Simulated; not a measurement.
TiSi$_{2}$

```xyz
6
Lattice="2.9714 0.0000 0.0000 0.0000 3.4098 0.0000 0.0000 0.0000 8.4095" Properties=species:S:1:pos:R:3 pbc="T T T"
Ti    0.0000    0.0000    0.0000
Ti    1.4857    1.7049    4.2047
Si    0.0000    0.0000    2.7721
Si    1.4857    1.7049    6.9769
Si    0.0000    0.0000    5.6374
Si    1.4857    1.7049    1.4326
```

Space group Immm; a cell that goes back to a database of computed crystals (as listed there, or changed since), not necessarily the ambient phase; computed without spin polarisation.

Level of theory: DFT PBE, scalar-relativistic, plane waves, PAW.

The density is the valence pseudo-density of a PAW calculation; it isn't the true density close to the nuclei.

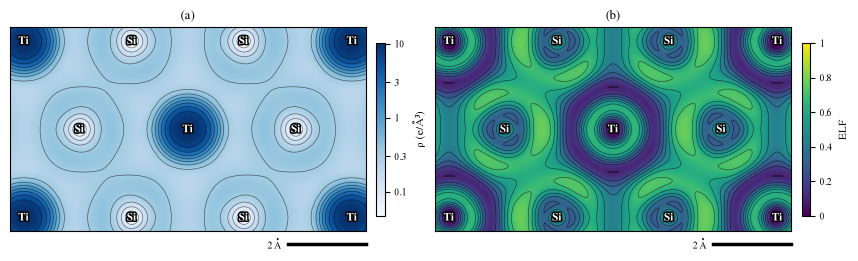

Figure 1. (a) valence electron density; (b) electron localisation function on the (110) plane of the conventional cell.

Question: Interpret the plot.

Answer: The section cuts through Ti and Si sites.
Ti–Si (2.68 Å): the density is about 0.27 e/Å³ at the midpoint; the ELF peaks at about 0.75 in the valence shell of Si, 0.9 Å from its nucleus, and is about 0.35 at the midpoint.
Ti–Si (2.77 Å): ρ is about 0.27 e/Å³ halfway; the ELF peaks at about 0.80 in the valence shell of Si, 0.9 Å from its nucleus, and is about 0.45 at the midpoint.
Between the atoms the lowest density in this plane is 0.21 e/Å³.
The features right at Ti lie inside the PAW spheres, where the map follows smoothed inner orbitals and isn't to be read closely.

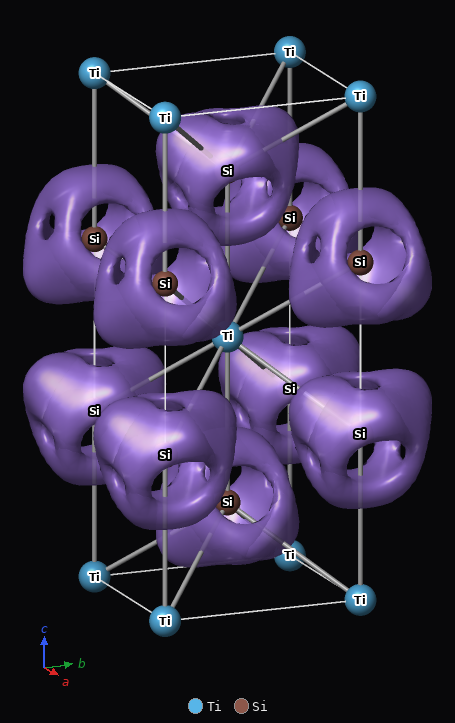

Figure 2. Isosurface of the ELF at 0.65 (purple), seen slightly off an axis. Core shells and regions of very low density are left out. Sticks mark near contacts.

Question: Identify the bonds, lone pairs and shells in this picture.

Answer: The surface consists of four regions wrapped around Si (the valence shell of each), counted in one cell of 6 atoms. Any copies at cell faces, edges or corners count once.

Question: Metal or insulator at this level of theory?

Answer: It is metallic or semimetallic at this level of theory: no gap opens.

Time and hardware: the PBE cell relaxation behind this (3 atoms in its input) took 51 s of wall time on one thread of AMD EPYC 9R45 (Zen 5), with a peak memory of 0.86 GiB. Launch command: `dft run input.yaml --threads 1 --pin off --max-ram 2560MiB --backend cpu --events-out ev --progress --plain --runs-dir out`. The host was shared with other jobs. The program was a development build.
